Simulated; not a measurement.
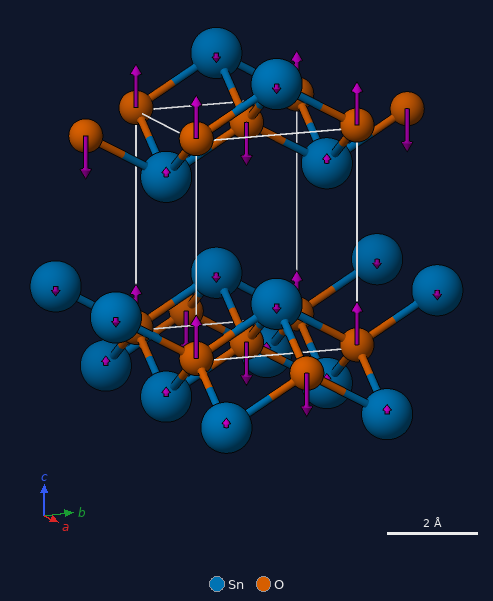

A relaxation of a crystal of SnO (set up in Pmmn). The starting structure is drawn; purple arrows show the displacements (the part carried along by the change of the cell is left out), 30 times their true length.

A ball-and-stick model of the cell of the calculation, seen slightly off an axis.

Case: uniaxial strain along a of -6.0 %; b, c and atoms relaxed.

Method: DFT r2SCAN, scalar-relativistic, plane waves, PAW. Settings: plane-wave cutoff 500 eV; k-point mesh 10 × 10 × 8; occupations gaussian; smearing width 0.01 eV; no spin polarisation; cell relaxed at fixed a, angles; force threshold 0.008 eV/Å; at most 40 steps.

Atoms of which element are displaced furthest, and by how much?

Oxygen: up to 0.034 Å, against 0.008 Å for tin.

Describe the change and its energy.

The largest moves relative to the cell, 0.034 Å, are those of O atoms. Largest moves by element: O 0.034 Å, Sn 0.008 Å. The volume changes by +3.7 %, with a unchanged at 3.579 Å, b 3.865 → 4.003 Å (+3.6 %), c 5.010 → 5.018 Å (+0.2 %). Among the contacts that change: O–Sn 2.218 → 2.260 Å, O–Sn 2.169 → 2.185 Å. Among the angles between lasting bonds that change: O–Sn–O 121.2° → 124.7°, Sn–O–Sn 121.2° → 124.7°. The space group stays Pmmn (No. 59). The energy falls by 38.5 meV per cell of the calculation in 5 accepted moves (6 points after the start). The largest force component goes from 0.36 to 0.00047 eV/Å. Pressure: 4.36 GPa at the start and 0.46 GPa at the end. At 1 point the geometry stayed and the basis and grid were re-selected for the new cell (energy shift of 0.7 meV per cell of the calculation at most each time). Cost: 5.5 min on 1 thread of Arm Neoverse V1, on a shared host, peak memory 0.72 GiB.

Limits of the set-up: without a dispersion correction the spacing of layers or molecules that only dispersion holds together is unreliable.
